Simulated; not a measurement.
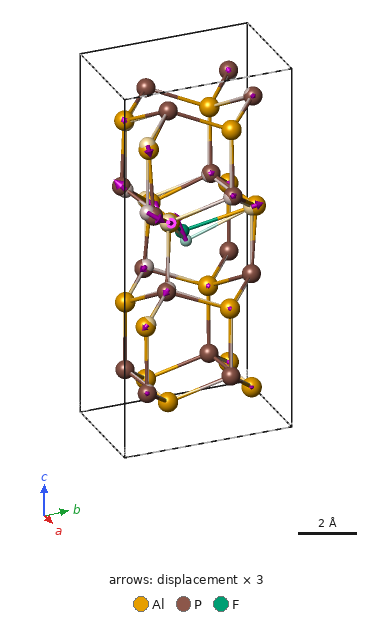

A relaxation of a defect cell of composition Al16P16F (cell charge −1). The starting structure is drawn faded, the final one solid; purple arrows show the displacements, magnified 3 times.

Style: ball-and-stick. Shown: the cell of the calculation (origin shifted), slightly off an axis.

Case: F interstitial, charge -1, atoms relaxed.

The calculation used DFT PBEsol, scalar-relativistic, plane waves, PAW. Settings: plane-wave cutoff 420 eV; k-point mesh 2 × 2 × 2; occupations gaussian; smearing width 0.02 eV; no spin polarisation; atoms relaxed in a fixed cell; force threshold 0.02 eV/Å; at most 60 steps.

Q: Which element moves most?

A: Fluorine: up to 0.39 Å, against 0.28 Å for aluminium.

Q: Describe the change and its energy.

A: The F atom moves most: 0.39 Å along [0 −2 3]. Largest moves by element: F 0.39 Å, Al 0.28 Å, P 0.25 Å. The cell doesn't change. Some distances before and after: Al–F 2.506 → 1.972 Å, Al–F 2.399 → 1.972 Å, Al–F 2.557 → 2.719 Å, Al–P 2.367 → 2.515 Å. Bond angles that change, for instance: Al–P–Al 109.4° → 89.8°, Al–P–Al 109.4° → 120.3°, P–Al–P 109.6° → 98.9°. After 10 accepted moves (14 points after the start) the energy has fallen by 0.754 eV per cell of the calculation. The largest force component goes from 1.1 to 0.0055 eV/Å. The line search rejected the trial steps at points 6, 11 of the run, counted from 0. 2 steps only repeated the SCF at the same geometry. The forces were under the threshold at step 9, but the run went on from there. The run took 100 s on 4 threads of Intel(R) Xeon(R) Platinum 8488C (Sapphire Rapids) (shared host), peak memory 2 GiB.

Limits of the set-up: the periodic images lie only 7.7 Å apart, so the values are limited by the cell's size; the cell is charged, on a uniform background, and energies carry no finite-size correction.
